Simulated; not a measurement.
# Energy of WSe2 along a shift of atoms along one path

System: WSe2 (Amm2, 3 atoms in the cell).
Method: DFT LDA, scalar-relativistic, plane waves, PAW, no spin polarisation.

The 8 runs differ only in the geometry, by a shift of atoms along one path in a fixed cell. The shift s is measured from run 5: Se2 moves along the Cartesian direction (0.00, 1.00, 0.00), and W1 and Se3 with it in fixed proportion. The structure derives from a Materials Project entry.

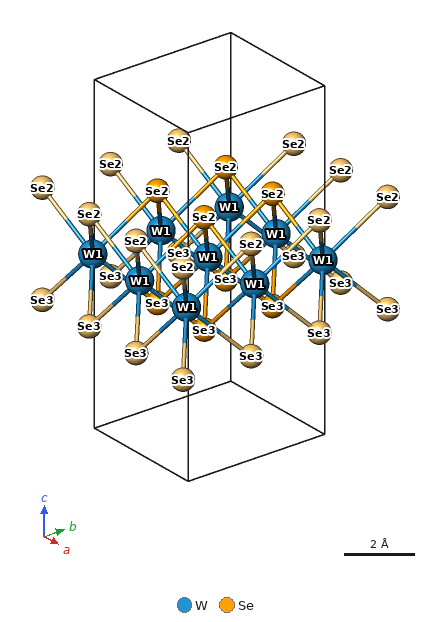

Figure 1. The structure of run 5 (ball-and-stick view of the 2 × 2 repeat of the cell, with the vacuum cut short, seen slightly off an axis; neighbours outside the cell are drawn fainter; atoms are numbered from 1 in the order of the input). An atom can appear more than once, as a periodic image.

### Input of run 5
```yaml
crystal:
  lattice:
    - [3.3179375931, 0.0, 0.0]
    - [-1.6589687966, 2.8734182438, 0.0]
    - [0.0, 0.0, 16.65814242]
  atoms:
    - { symbol: W, position: [-0.0089697437, -0.0179394873, 0.0] }
    - { symbol: Se, position: [0.3437738601, 0.6875477201, 0.09978652] }
    - { symbol: Se, position: [0.3437738601, 0.6875477201, 0.90021348] }
basis:
  ecutwfc: 420
kpoints:
  mp_grid: { grid: [12, 12, 2] }
hamiltonian:
  xc: lda
scf:
  occupations: { method: gaussian, width: 0.05 }
output:
  forces: true
  stress: true
  eigenvalues: true
```

Command:
```bash
dft run input.yaml --threads 2 --pin off --max-ram 5120MiB --backend cpu --events-out ev --progress --plain --runs-dir out
```

Run 2 differs from it as follows:
```diff
-    - { symbol: W, position: [-0.0089697437, -0.0179394873, 0.0] }
-    - { symbol: Se, position: [0.3437738601, 0.6875477201, 0.09978652] }
-    - { symbol: Se, position: [0.3437738601, 0.6875477201, 0.90021348] }
+    - { symbol: W, position: [0.0134546155, 0.026909231, 0.0] }
+    - { symbol: Se, position: [0.3176725432, 0.6353450865, 0.09978652] }
+    - { symbol: Se, position: [0.3176725432, 0.6353450865, 0.90021348] }
```

### Results, with one run withheld

| run | shift s of Se2 (Å) | free energy per atom, from the lowest run given (meV) | pressure (GPa) | gap on the mesh (eV) | force along the path (eV/Å) |
| --- | --- | --- | --- | --- | --- |
| 1 | −0.1800 | 142.39 | −0.93 | 1.41 | 7.631 |
| 2 | −0.1500 | ? | ? | ? | ? |
| 3 | −0.1200 | 28.26 | −1.80 | 1.50 | 3.782 |
| 4 | −0.0900 | 0.00 | −2.01 | 1.51 | 1.874 |
| 5 | 0.0000 | 26.81 | −1.83 | 1.50 | −3.562 |
| 6 | 0.0300 | 70.72 | −1.54 | 1.49 | −5.200 |
| 7 | 0.0450 | 98.66 | −1.36 | 1.48 | −5.972 |
| 8 | 0.0600 | 130.37 | −1.16 | 1.46 | −6.706 |

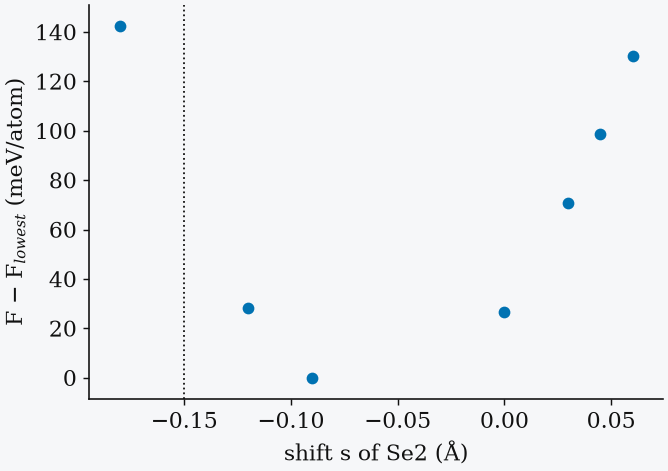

Figure 2. Free energy per atom of the runs given; the dotted line marks run 2.

Estimate the energy of run 2 from the others.

A cubic polynomial in the coordinate, fitted to the 7 runs given, misses them by at most 0.23 meV per atom. With x = s + 0.0364, it reads F = −3.1853 + 474.36 x + 9828.5 x² − 3737.4 x³ (meV per atom). At run 2 it gives 75.24 meV per atom, and the run itself gives 75.70. The slope of the fit gives a force −dF/ds of 5.710 eV/Å along the path (summed over the atoms that move), and the printed forces give 5.706 eV/Å. The fit has its minimum at s = −0.0602 Å. The gap on the mesh lies between 1.41 eV (run 1) and 1.51 eV (run 4); run 2 has 1.48 eV. These are gaps of this functional on this mesh, which can miss the band edges; they aren't the measured gap.

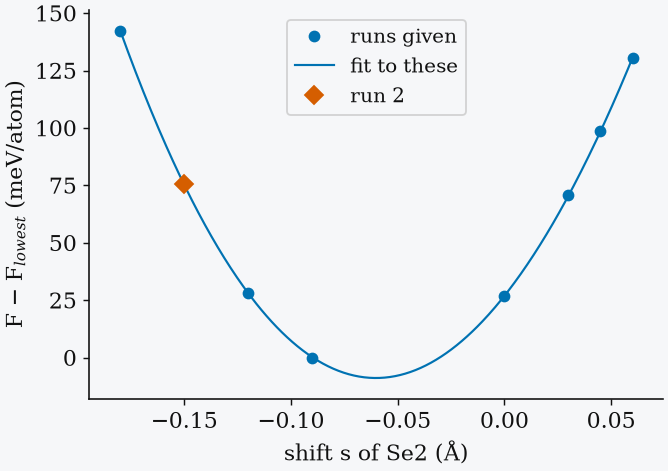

Figure 3. The fit and the withheld run.

### Output, shortened to warnings, some set-up lines, iterations and results (run 2)
```
Basis set: ecut = 420 eV, 3163 PW (Γ)
Symmetry: 4 space group operations
k-points: 86 of 288 (time reversal used)
Initial density: superposition of atomic densities (neutral atoms: chi_scale 0, normalization atom), corrected by the library's trained network
[...]
SCF iter   1: F=—  HF=-20897.762978 eV  |F-HF|=—  |Δ(HF+E_count)|=         —  Δρ=4.52e-3  dr2=4.77e-2  ethr=1.77e-3  ⟨swp⟩=8.7  Hψ=11644  notcnv=0
SCF iter   2: F=—  HF=-20897.759618 eV  |F-HF|=—  |Δ(HF+E_count)|=   3.36e-3  Δρ=2.97e-3  dr2=1.88e-2  ethr=1.04e-4  ⟨swp⟩=2.4  Hψ=4023  notcnv=0  defer=86
SCF iter   3: F=—  HF=-20897.757415 eV  |F-HF|=—  |Δ(HF+E_count)|=   2.20e-3  Δρ=1.51e-3  dr2=2.30e-3  ethr=4.08e-5  ⟨swp⟩=2.0  Hψ=3235  notcnv=0
SCF iter   4: F=—  HF=-20897.757616 eV  |F-HF|=—  |Δ(HF+E_count)|=   2.01e-4  Δρ=3.79e-4  dr2=1.07e-4  ethr=5.01e-6  ⟨swp⟩=2.1  Hψ=3158  notcnv=0
SCF iter   5: F=—  HF=-20897.757665 eV  |F-HF|=—  |Δ(HF+E_count)|=   4.84e-5  Δρ=6.94e-5  dr2=8.93e-6  ethr=2.33e-7  ⟨swp⟩=2.0  Hψ=4199  notcnv=0
SCF iter   6: F=—  HF=-20897.757611 eV  |F-HF|=—  |Δ(HF+E_count)|=   5.34e-5  Δρ=1.85e-5  dr2=2.04e-6  ethr=1.94e-8  ⟨swp⟩=2.1  Hψ=4048  notcnv=0
SCF iter   7: F=—  HF=-20897.757611 eV  |F-HF|=—  |Δ(HF+E_count)|=   1.94e-7  Δρ=5.75e-6  dr2=1.03e-7  ethr=4.43e-9  ⟨swp⟩=2.0  Hψ=4214  notcnv=0
SCF iter   8: F=-20897.757612 eV  HF=-20897.757612 eV  |F-HF|=7.28e-10  |Δ(HF+E_count)|=   1.63e-7  Δρ=1.87e-6  dr2=1.10e-8  ethr=2.17e-10  ⟨swp⟩=6.4  Hψ=9596  notcnv=0
SCF 1 converged in 8 iterations: F = -20897.757612 eV  dr2 = 1.10e-8
SCF converged after 8 iterations
Free energy (F): -20897.757612 eV
Harris-Foulkes:  -20897.757612 eV  (|F-HF|=7.28e-10)
Internal energy: -20897.757612 eV  (E = F + TS)
E sigma→0 (E₀):  -20897.757612 eV
Fermi energy:    2.173506 eV
--- Per-component energies (eV) ---
  E_band       = -1359.932900
  E_kinetic    = 690.422141
  E_local      = -32114.525139  (includes V_loc(G=0)·N_el)
  E_nonlocal   = -1170.719451
  E_hartree    = 15687.895832
  E_xc         = -472.755191
  E_vxc        = -436.621277  (∫ρ·V_xc dr)
  E_paw        = -11964.142901  (= ΣΔE_a)
  E_vpaw       = 295.724961  (= ΣTr[D̂ρ^β])
  E_aug_tail   = -0.001275  (compensation charges beyond the density's cutoff)
  E_ewald      = 8441.350495
  E_core_change = 4.717877  (= ΣΔE_core)
  E_smearing   = -0.000000  (= −TS)
  E_closure    = -0.000000  (closes the sum)
  Σ components = -20897.757612   (vs F -20897.757612, Δ=0.00e0)
--- Forces (eV/Å), atoms counted from 1 ---
  atom   1  W      0.00000000    -3.06920572     0.00000000
  atom   2  Se    -0.00000000     1.53460610    -0.10212417
  atom   3  Se    -0.00000000     1.53460610     0.10212417
  max |Σ_I F_I| component: 6.47e-6 eV/Å
--- Stress (GPa, compression-positive) ---
       -3.089012      -0.000000      -0.000000
       -0.000000      -0.906302       0.000000
       -0.000000       0.000000      -0.342499
  P = ⅓ Tr σ = -1.4459 GPa (-14.459 kbar)
```

Notes: Spin–orbit coupling is left out, which matters for W.

Cost: 8 timed runs behind this (LDA single point; inputs of 3 atoms) took 6.1 to 6.5 s of wall time each (median 6.3 s), on 2 threads of Intel Xeon 6975P-C (Granite Rapids). The hosts were shared, so the times are rough. The program was a development build.
